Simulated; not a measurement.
System: LiVO₂, space group R-3m (No. 166).

The given structure:
```yaml
crystal:
  lattice:
    - [1.47699, 0.85274, 4.80245]
    - [-1.47699, 0.85274, 4.80245]
    - [0.00000, -1.70548, 4.80245]
  atoms:
    - { symbol: Li, position: [0.00000, 0.00000, 0.00000] }
    - { symbol: V, position: [0.50000, 0.50000, 0.50000] }
    - { symbol: O, position: [0.24420, 0.24420, 0.24420] }
    - { symbol: O, position: [0.75580, 0.75580, 0.75580] }
```

Input of one of the runs behind the figure:
```
crystal:
  lattice:
    - [1.4776685905, 0.8531323585, 4.7980382099]
    - [-1.4776685905, 0.8531323585, 4.7980382099]
    - [0.0, -1.706264717, 4.7980382099]
  atoms:
    - { symbol: Li, position: [0.0, 0.0, 0.0] }
    - { symbol: V, position: [0.5, 0.5, 0.5], spin: 1.72 }
    - { symbol: O, position: [0.2443320674, 0.2443320674, 0.2443320674] }
    - { symbol: O, position: [0.7556679326, 0.7556679326, 0.7556679326] }
basis:
  ecutwfc: 420
  ecutrho_ratio: 4
kpoints:
  mp_grid: { grid: [10, 10, 10] }
hamiltonian:
  xc: pbe
  dispersion: d3bjatm
  hubbard:
    sites:
      - { species: V, l: d, u_eff: 3.25, starting_ns: start.occupation_matrices }
    ns_hold: { iters: 6 }
scf:
  occupations: { method: gaussian, width: 0.05 }
  lower_state_search: "off"
output:
  forces: true
  stress: true
  eigenvalues: true
  populations: true
magnetization:
  spin_polarized: true
relax:
  f_tol: 0.01
  max_steps: 40
  cell: { stress_tol: 0.1, fix: [volume] }
```

Launched with:
```bash
dft run input.yaml --threads 4 --pin off --max-ram 8192MiB --backend cpu --events-out ev --progress --plain --runs-dir out
```

Computed with an electronic-structure code: plane-wave density functional theory, PAW datasets, Gaussian smearing 0.05 eV: equation of state, the given zero-pressure cell scaled in volume with shape and atoms relaxed (as far as symmetry leaves them free). Level: PBE with D3(BJ)-ATM, collinear spin. Hubbard U_eff: V 3.25 eV. The state reached is ferromagnetic.

| setting | value |
| --- | --- |
| exact exchange fraction | 0 |
| fraction rule | fixed |
| exchange screening | 0 1/Å |
| wave cutoff | 420 eV |
| k mesh | 10×10×10 |

V(given) is 9.07 Å³/atom.

What does the calculation give for the energy above the given cell and pressure against V/V(given)? The V/V(given) takes the values 0.96, 0.98, 1.00, 1.02, 1.04.

The energy above the given cell is 6.12 meV/atom at V/V(given) 0.96 and 5.35 meV/atom at 1.04; the lowest computed point is at V/V(given) 1.00 (0.00 meV/atom), and no other minimum shows. The pressure falls from 5.64 GPa at V/V(given) 0.96 to −4.56 GPa at 1.04, and changes sign near 1.00. The bulk modulus is 126 GPa. The bulk modulus pressure slope is 4.16. The gap on the k mesh is 1.92 eV.

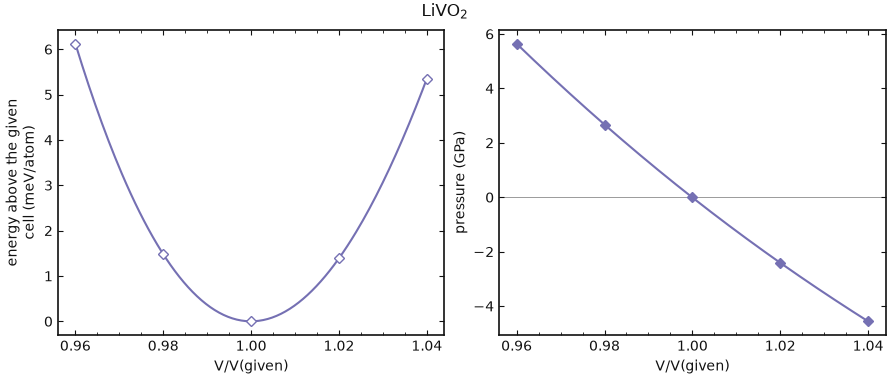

Caveats: state of the open shells carried from another run.

Cost: 5 of the runs behind this (inputs of 4 atoms) needed 16 to 18 s of wall time each (median 17 s), on 4 threads of Arm Neoverse V1. The hosts were shared, and the program was a development build.
